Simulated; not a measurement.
Input

```
crystal:
  lattice:
    - [-4.5798011975, 4.5798011975, 4.1155784219]
    - [4.5798011975, -4.5798011975, 4.1155784219]
    - [4.5798011975, 4.5798011975, -4.1155784219]
  atoms:
    - { symbol: Si, position: [0.75543276, 0.11319685, 0.23211066] }
    - { symbol: Si, position: [0.88108619, 0.5233221, 0.76788934] }
    - { symbol: Si, position: [0.11319685, 0.75543276, 0.23211066] }
    - { symbol: Si, position: [0.4766779, 0.24456724, 0.35776409] }
    - { symbol: Si, position: [0.88680315, 0.11891381, 0.64223591] }
    - { symbol: Si, position: [0.5233221, 0.88108619, 0.76788934] }
    - { symbol: Si, position: [0.24456724, 0.4766779, 0.35776409] }
    - { symbol: Si, position: [0.11891381, 0.88680315, 0.64223591] }
    - { symbol: O, position: [0.28333307, 0.0, 0.28333307] }
    - { symbol: O, position: [0.9167487, 0.62593563, 0.0] }
    - { symbol: O, position: [0.63068491, 0.2378251, 0.25333888] }
    - { symbol: O, position: [0.71666693, 0.0, 0.71666693] }
    - { symbol: O, position: [0.62593563, 0.9167487, 0.0] }
    - { symbol: O, position: [0.62265397, 0.36931509, 0.60714019] }
    - { symbol: O, position: [0.36931509, 0.62265397, 0.60714019] }
    - { symbol: O, position: [0.0832513, 0.0832513, 0.70918693] }
    - { symbol: O, position: [0.98448622, 0.37734603, 0.74666112] }
    - { symbol: O, position: [0.0, 0.71666693, 0.71666693] }
    - { symbol: O, position: [0.2378251, 0.63068491, 0.25333888] }
    - { symbol: O, position: [0.01551378, 0.7621749, 0.39285981] }
    - { symbol: O, position: [0.0, 0.28333307, 0.28333307] }
    - { symbol: O, position: [0.7621749, 0.01551378, 0.39285981] }
    - { symbol: O, position: [0.37406437, 0.37406437, 0.29081307] }
    - { symbol: O, position: [0.37734603, 0.98448622, 0.74666112] }
kpoints:
  mp_grid: { grid: [4, 4, 4] }
scf:
  occupations: { method: fermi_dirac, width: 0.02 }
hamiltonian:
  xc: pbe
  pseudopotentials: { kind: paw, frozen_core: stored }
output:
  forces: true
  stress: true
  populations: true
  efg: { quadrupole_moments_barn: { O: -0.02558 }, contact_densities: true }
  write_density: true
  write_potential: true
  elf: true
  volumetric_format: npy
```

Run with:

```sh
dft run input.yaml --threads 1 --pin off --max-ram 2560MiB --backend cpu --events-out ev --progress --plain --runs-dir out
```

Below, planes, directions and counts refer to the conventional cell (a = 9.16 Å, b = 9.16 Å, c = 8.23 Å, α = 90.00°, β = 90.00°, γ = 90.00°).

Space group I-42m; a cell that goes back to a database of computed crystals (as listed there, or changed since), not necessarily the ambient phase; not relaxed (largest force 0.4 eV/Å); computed pressure about 5 GPa in this cell.

The calculation used DFT, PBE, plane-wave PAW, default files, scalar-relativistic, frozen cores not responding.

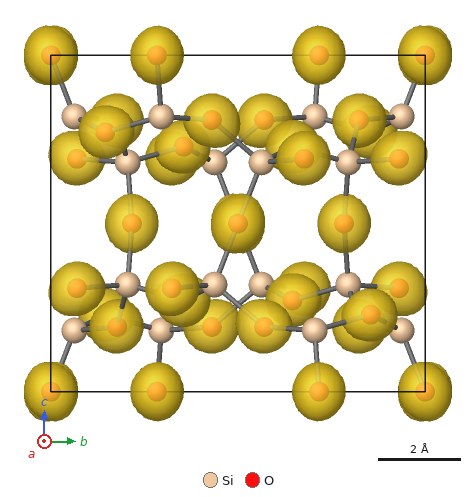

SiO$_{2}$. Isosurface of the valence pseudo-density at 1.5 e/Å³ (yellow), seen along the a axis. Sticks mark near contacts.

In a PAW calculation such maps are meaningful between the atoms, not at the nuclei.

What does this surface tell about the bonding?

At this value the density breaks into separate islands; it holds about 50 % of the electrons treated as valence. It bridges none of the near contacts. It is pinched off along the shortest Si–O (1.61 Å) contacts. On the grid the lowest density along these lines, outside the cores, is 1 e/Å³ (Si–O, 1.61 Å).

Does the calculation make it a metal, or give it a gap?

It is gapped, with a Kohn–Sham gap of 5.8 eV on the k-point mesh (the band edges may lie off the mesh, which would make the gap smaller).

Timing: the run behind this (24 atoms in its input) took 61 s of wall time on one thread of Arm Neoverse V1. The host was shared, and the program was a development build.
